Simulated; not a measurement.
**NaSr₄B₃N₆: density, localisation and related maps**

```yaml
crystal:
  lattice:
    - [7.54222, 0.00000, 0.00000]
    - [0.00000, 7.54222, 0.00000]
    - [0.00000, 0.00000, 7.54222]
  atoms:
    - { symbol: B, position: [0.50000, 0.00000, 0.00000] }
    - { symbol: B, position: [0.00000, 0.50000, 0.50000] }
    - { symbol: B, position: [0.00000, 0.50000, 0.00000] }
    - { symbol: B, position: [0.50000, 0.00000, 0.50000] }
    - { symbol: B, position: [0.00000, 0.00000, 0.50000] }
    - { symbol: B, position: [0.50000, 0.50000, 0.00000] }
    - { symbol: N, position: [0.32500, 0.00000, 0.00000] }
    - { symbol: N, position: [0.82500, 0.50000, 0.50000] }
    - { symbol: N, position: [0.00000, 0.32500, 0.00000] }
    - { symbol: N, position: [0.50000, 0.82500, 0.50000] }
    - { symbol: N, position: [0.67500, 0.00000, 0.00000] }
    - { symbol: N, position: [0.17500, 0.50000, 0.50000] }
    - { symbol: N, position: [0.00000, 0.67500, 0.00000] }
    - { symbol: N, position: [0.50000, 0.17500, 0.50000] }
    - { symbol: N, position: [0.00000, 0.00000, 0.32500] }
    - { symbol: N, position: [0.50000, 0.50000, 0.82500] }
    - { symbol: N, position: [0.00000, 0.00000, 0.67500] }
    - { symbol: N, position: [0.50000, 0.50000, 0.17500] }
    - { symbol: Na, position: [0.00000, 0.00000, 0.00000] }
    - { symbol: Na, position: [0.50000, 0.50000, 0.50000] }
    - { symbol: Sr, position: [0.25000, 0.25000, 0.25000] }
    - { symbol: Sr, position: [0.75000, 0.75000, 0.75000] }
    - { symbol: Sr, position: [0.75000, 0.25000, 0.25000] }
    - { symbol: Sr, position: [0.25000, 0.75000, 0.75000] }
    - { symbol: Sr, position: [0.25000, 0.25000, 0.75000] }
    - { symbol: Sr, position: [0.75000, 0.75000, 0.25000] }
    - { symbol: Sr, position: [0.25000, 0.75000, 0.25000] }
    - { symbol: Sr, position: [0.75000, 0.25000, 0.75000] }
```

Space group Im-3m; not relaxed (largest force 1.6 eV/Å); computed pressure about 4 GPa in this cell.

These are results of DFT, PAW plane waves, PBE, not measurements.

The density is the valence pseudo-density of a PAW calculation; it isn't the true density close to the nuclei.

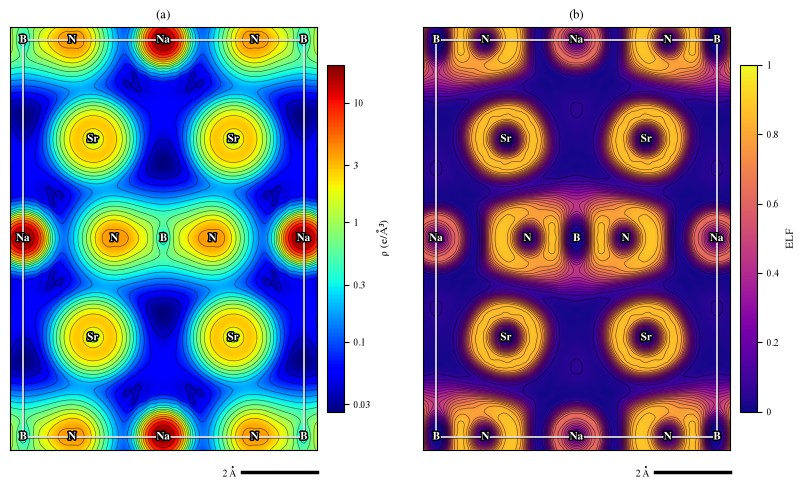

Figure 1. (a) valence pseudo-density; (b) electron localisation function on the (011) plane of the conventional cell.

**Interpret the plot.**

- Atoms in the plane: B, N, Na and Sr.
- B–N (1.32 Å): ρ is about 2.2 e/Å³ halfway; the ELF peaks at about 0.85 between the atoms.
- Na–N (2.45 Å): ρ is about 0.16 e/Å³ halfway; the ELF peaks at about 0.90 in the valence shell of N, 0.7 Å from its nucleus, and is about 0.20 at the midpoint; a closed-shell, largely ionic contact.
- Sr–N (2.73 Å): the density is about 0.19 e/Å³ at the midpoint; the ELF is about 0.10 at the midpoint (a closed-shell, largely ionic contact).
- Between the atoms the lowest density in this plane is 0.03 e/Å³.
- The features right at Na and Sr lie inside the PAW spheres, where the map follows smoothed inner orbitals and isn't to be read closely.

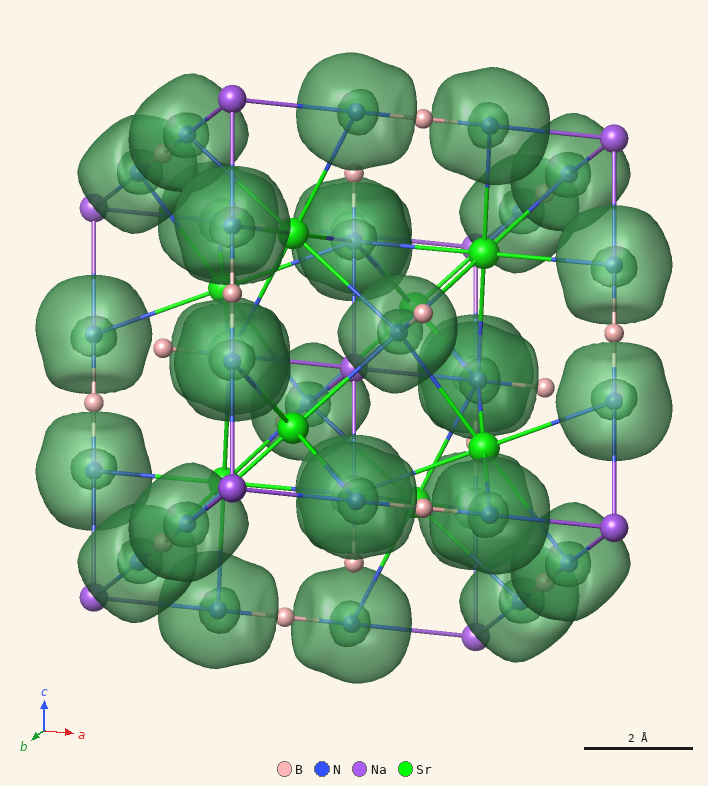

Figure 2. Isosurface of the electron localisation function at 0.65 (green), seen at an oblique angle. Core shells and regions of very low density are left out. Sticks mark near contacts.

**What do the ELF domains correspond to?**

The ELF exceeds this value in twelve regions on N in which the atom's valence shell and bonds are merged, counted in one cell of 28 atoms. Regions shared between cells count once.

**What Bader charges does the calculation give?**

Electrons move from B, Na and Sr towards N. Bader charges: B +2.03, N −2.16, Na +0.84 and Sr +1.51 e.

Time and hardware: the run behind this (14 atoms in its input) needed 2.3 min of wall time on one thread (processor not recorded). Launch command: `dft run input.yaml --threads 1 --pin off --max-ram 2560MiB --backend cpu --events-out ev --progress --plain --runs-dir out`. The program was a development build.
